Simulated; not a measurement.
HfO$_{2}$

```
Hf O
1.0
     5.18443    0.00000    0.00000
     0.00000    4.97117    0.00000
     0.00000    0.00000    4.99891
Hf O
4 8
Direct
  0.96699 0.73252 0.74144
  0.53301 0.73252 0.24144
  0.46699 0.26748 0.74144
  0.03301 0.26748 0.24144
  0.63213 0.92865 0.87927
  0.86787 0.92865 0.37927
  0.23395 0.53988 0.49229
  0.26605 0.53988 0.99229
  0.76605 0.46012 0.99229
  0.73395 0.46012 0.49229
  0.13213 0.07135 0.87927
  0.36787 0.07135 0.37927
```

Space group Pca2₁; a cell that goes back to a database of computed crystals (as listed there, or changed since), not necessarily the ambient phase; computed pressure about 12 GPa in this cell.

All numbers below come from an electronic-structure code, Kohn-Sham DFT of a periodic cell, PBE with D4, built-in PAW.

### What can the converged valence pseudo-density and electron localisation function tell about the bonding?

Hf–O (2.01 Å): ρ is about 0.94 e/Å³ halfway; the ELF peaks at about 0.85 in the valence shell of O, 0.6 Å from its nucleus, and drops to about 0.20 between the two atoms: no shared electron pair shows on this line.
Hf–O (2.09 Å): the density is about 0.75 e/Å³ at the midpoint; the ELF peaks at about 0.85 in the valence shell of O, 0.6 Å from its nucleus, and drops to about 0.20 between the two atoms: no shared electron pair shows on this line.
Hf–O (2.21 Å): ρ is about 0.54 e/Å³ halfway; the ELF peaks at about 0.85 in the valence shell of O, 0.6 Å from its nucleus, and drops to about 0.15 between the two atoms (no localised pair shows between them).

### Metal or insulator at this level of theory?

It is gapped, with a Kohn–Sham gap of 4.6 eV at the computed k-points (the band edges may lie off the mesh, which would make the gap smaller).

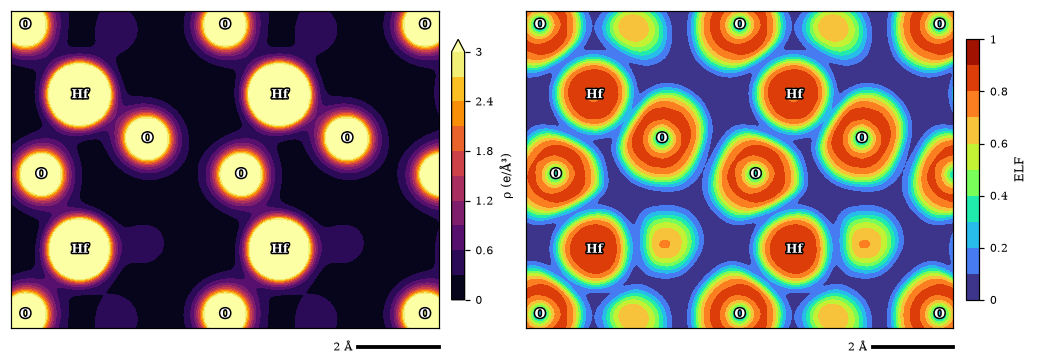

Computed valence pseudo-density and electron localisation function on the (101) plane of the conventional cell, in this order. Atoms just off the plane (O, 0.9 Å away) can leave unmarked features too.

Cost: the PBE+D4 single point behind this (12 atoms in its input) needed 27 s on 2 threads of Arm Neoverse V2, with a peak memory of 0.6 GiB. The command was `dft run input.yaml --threads 2 --pin off --max-ram 5120MiB --backend cpu --events-out ev --progress --plain --runs-dir out`. The host was shared, so the time is rough. The program was a development build.
